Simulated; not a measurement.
## AlN: 6 runs along one coordinate

System: AlN (P6₃/mmc, 4 atoms in the cell).
Method: DFT PBEsol, scalar-relativistic, plane waves, PAW, no spin polarisation.

The 6 runs differ only in the geometry, by a strain of the cell at fixed fractional positions. Against run 4, the strain is εxx = 0.3 η, εyy = 0.3 η and εzz = η. The structure derives from a Materials Project entry.

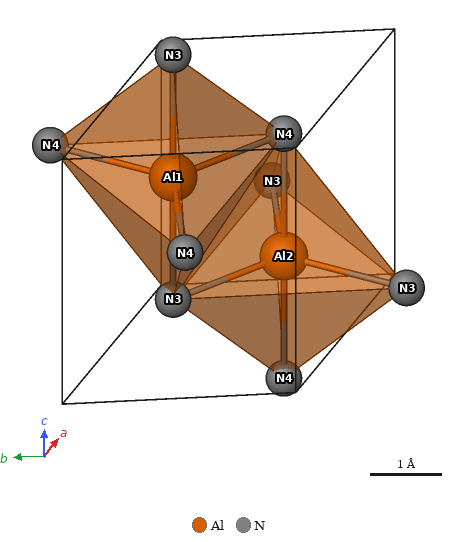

Figure 1. The structure of run 4 (polyhedral view of the cell of the calculation, seen at an oblique angle; polyhedra are completed across the faces of the cell; atoms are numbered from 1 in the order of the input).

## Input of run 4
```yaml
crystal:
  lattice:
    - [3.3214, 0.0, 0.0]
    - [-1.6607, 2.8764167761, 0.0]
    - [0.0, 0.0, 4.1826]
  atoms:
    - { symbol: Al, position: [0.3333333333, 0.6666666667, 0.75] }
    - { symbol: Al, position: [0.6666666667, 0.3333333333, 0.25] }
    - { symbol: "N", position: [0.3333333333, 0.6666666667, 0.25] }
    - { symbol: "N", position: [0.6666666667, 0.3333333333, 0.75] }
basis:
  ecutwfc: 520.0
kpoints:
  mp_grid: { grid: [9, 9, 6] }
hamiltonian:
  xc: pbesol
scf:
  occupations: { method: gaussian, width: 0.05 }
output:
  forces: true
  stress: true
  eigenvalues: true
```

Command:
```bash
dft run input.yaml --threads 1 --pin off --max-ram 2048MiB --backend cpu --events-out ev --progress --plain --runs-dir out
```

Lattice vectors (Å) and fractional positions of run 4:
```
   3.321400    0.000000    0.000000
  -1.660700    2.876417    0.000000
   0.000000    0.000000    4.182600
Al  0.333333  0.666667  0.750000
Al  0.666667  0.333333  0.250000
N   0.333333  0.666667  0.250000
N   0.666667  0.333333  0.750000
```

Run 2 differs from it as follows:
```diff
-    - [3.3214, 0.0, 0.0]
-    - [-1.6607, 2.8764167761, 0.0]
-    - [0.0, 0.0, 4.1826]
+    - [3.2818, 0.0, 0.0]
+    - [-1.6409, 2.8421221701, 0.0]
+    - [0.0, 0.0, 4.017]
```

## Results, with one run withheld

| run | strain parameter η (%) | free energy per atom, from the lowest run given (meV) | pressure (GPa) | gap on the mesh (eV) |
| --- | --- | --- | --- | --- |
| 1 | −5.9392 | 43.27 | 18.43 | 3.93 |
| 2 | −3.9594 | ? | ? | ? |
| 3 | −1.9801 | 0.00 | 2.01 | 3.42 |
| 4 | 0.0000 | 2.08 | −4.43 | 3.15 |
| 5 | 1.9817 | 16.80 | −9.91 | 2.88 |
| 6 | 3.9615 | 42.22 | −14.56 | 2.61 |

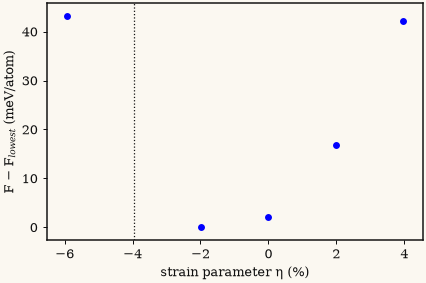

Figure 2. Free energy per atom of the runs given; the dotted line marks run 2.

Fit the runs given and predict run 2.

A cubic polynomial in the coordinate, fitted to the 5 runs given, misses them by at most 0.05 meV per atom. With x = η + 0.3952, it reads F = 0.53536 + 3.1164 x + 1.688 x² − 0.047688 x³ (meV per atom). At run 2 it gives 13.03 meV per atom, and the run itself gives 12.83. The fit has its minimum at η = −1.2848 %. The gap on the mesh goes, without turning, from 3.93 eV in run 1 to 2.61 eV in run 6; run 2 has 3.68 eV. These are gaps of this functional on this mesh, which can miss the band edges; they aren't the measured gap.

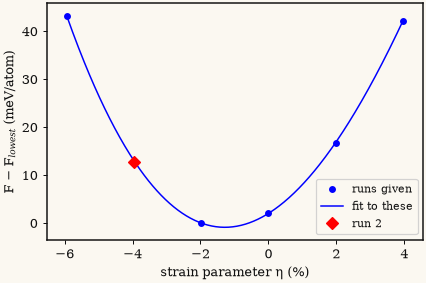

Figure 3. The fit and the withheld run.

## Output, shortened to warnings, some set-up lines, iterations and results (run 2)
```
Basis set: ecut = 520 eV, 999 PW (Γ), exchange–correlation on 50×50×60 points (8 copies of the dense FFT grid, shifted against one another)
Symmetry: 24 space group operations
k-points: 48 of 486
Initial density: superposition of atomic densities (neutral atoms: chi_scale 0, normalization atom), corrected by the library's trained network
[...]
SCF iter   1: F=—  HF=-1811.514660 eV  |F-HF|=—  |Δ(HF+E_count)|=         —  Δρ=8.55e-3  dr2=2.74e-2  ethr=1.77e-3  ⟨swp⟩=5.8  Hψ=3757  notcnv=0
SCF iter   2: F=—  HF=-1811.507381 eV  |F-HF|=—  |Δ(HF+E_count)|=   7.28e-3  Δρ=3.19e-3  dr2=2.61e-3  ethr=1.71e-4  ⟨swp⟩=2.5  Hψ=1462  notcnv=0
SCF iter   3: F=—  HF=-1811.506569 eV  |F-HF|=—  |Δ(HF+E_count)|=   8.12e-4  Δρ=7.17e-4  dr2=5.96e-5  ethr=1.63e-5  ⟨swp⟩=2.1  Hψ=888  notcnv=0
SCF iter   4: F=—  HF=-1811.506387 eV  |F-HF|=—  |Δ(HF+E_count)|=   1.82e-4  Δρ=5.08e-5  dr2=3.23e-7  ethr=3.73e-7  ⟨swp⟩=2.1  Hψ=888  notcnv=0
SCF iter   5: F=-1811.506387 eV  HF=-1811.506387 eV  |F-HF|=6.03e-11  |Δ(HF+E_count)|=   1.62e-7  Δρ=3.78e-6  dr2=1.92e-9  ethr=2.02e-9  ⟨swp⟩=2.2  Hψ=863  notcnv=0
SCF iter   6: F=-1811.506387 eV  HF=-1811.506387 eV  |F-HF|=1.82e-11  |Δ(HF+E_count)|=  2.99e-10  Δρ=5.15e-7  dr2=3.51e-11  ethr=1.20e-11  ⟨swp⟩=1.2  Hψ=1787  notcnv=0
SCF 1 converged in 6 iterations: F = -1811.506387 eV  dr2 = 3.51e-11
SCF converged after 6 iterations
Free energy (F): -1811.506387 eV
Harris-Foulkes:  -1811.506387 eV  (|F-HF|=1.82e-11)
Internal energy: -1811.506387 eV  (E = F + TS)
E sigma→0 (E₀):  -1811.506387 eV
Fermi energy:    11.359332 eV
--- Per-component energies (eV) ---
  E_band       = 47.538075
  E_kinetic    = 324.987293
  E_local      = -423.432472  (includes V_loc(G=0)·N_el)
  E_nonlocal   = 110.976948
  E_hartree    = 150.072647
  E_xc         = -203.827927
  E_vxc        = -218.185728  (∫ρ·V_xc dr)
  E_paw        = -1155.773052  (= ΣΔE_a)
  E_vpaw       = -46.953226  (= ΣTr[D̂ρ^β])
  E_aug_tail   = 0.000020  (compensation charges beyond the density's cutoff)
  E_ewald      = -614.604320
  E_core_change = 0.094476  (= ΣΔE_core)
  E_smearing   = -0.000000  (= −TS)
  E_closure    = -0.000000  (closes the sum)
  Σ components = -1811.506387   (vs F -1811.506387, Δ=0.00e0)
--- Forces (eV/Å), atoms counted from 1 ---
  atom   1  Al     0.00000000    -0.00000000     0.00000000
  atom   2  Al     0.00000000     0.00000000     0.00000000
  atom   3  N     -0.00000000     0.00000000     0.00000000
  atom   4  N     -0.00000000    -0.00000000     0.00000000
  max |Σ_I F_I| component: 0.00e0 eV/Å
--- Stress (GPa, compression-positive) ---
        7.874278      -0.000000       0.000000
       -0.000000       7.874278       0.000000
        0.000000       0.000000      12.938841
  P = ⅓ Tr σ = 9.5625 GPa (95.625 kbar)
```

Timing: 6 timed runs behind this (PBEsol single point; inputs of 4 atoms) took 0.58 to 0.78 s of wall time each (median 0.62 s), on one thread of AMD EPYC 9R45 (Zen 5). The hosts were shared, and the program was a development build.
